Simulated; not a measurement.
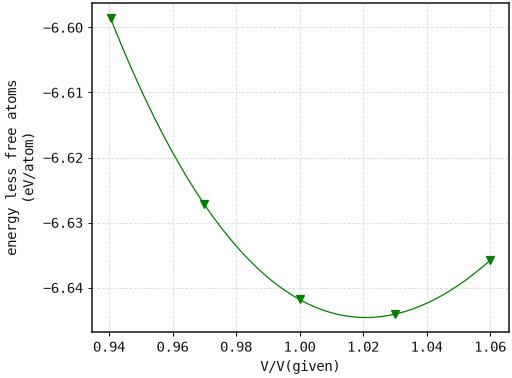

Plotted: energy less free atoms against V/V(given).

Computed with an electronic-structure code: periodic Kohn-Sham DFT of a crystal at fixed atoms, scaled to the stated factor times the given cell; pressure positive in compression, energy less spherical unpolarised free atoms. Level: PBE.

For which of these solids was it computed?
A. Sb, P6_3/mmc (No. 194), 27.4 Å³/atom
B. Li, P6_3/mmc (No. 194), 21.3 Å³/atom
C. LaS, Fm-3m (No. 225), 24.9 Å³/atom

Answer. C, LaS: energy less free atoms from −6.6441 eV/atom to −6.5986 eV/atom, V0 25.44 Å³/atom, B0 80.5 GPa. The others give: Li, energy less free atoms from −1.9025 eV/atom to −1.8921 eV/atom; Sb, energy less free atoms from −3.8493 eV/atom to −3.8300 eV/atom, V0 27.43 Å³/atom, B0 58 GPa.

For LaS, limits of the calculation: no spin-orbit coupling on heavy atoms.

For Li, limits of the calculation: the atomic fractions, and in a volume scan the shape, are frozen while scaling, which makes layered, chain and framework solids too stiff.

For Sb, limits of the calculation: no spin-orbit coupling on heavy atoms; the atomic fractions, and in a volume scan the shape, are frozen while scaling, which makes layered, chain and framework solids too stiff.

Time and hardware: 15 timed runs behind this (inputs of 2 atoms) took 2.3 to 15 s of wall time each (median 5.5 s), on one thread (processor not recorded). Launch command of the longest: `dft run input.yaml --threads 1 --pin off --max-ram 2048MiB --backend cpu --events-out ev --progress --plain --runs-dir out`. The program was a development build.
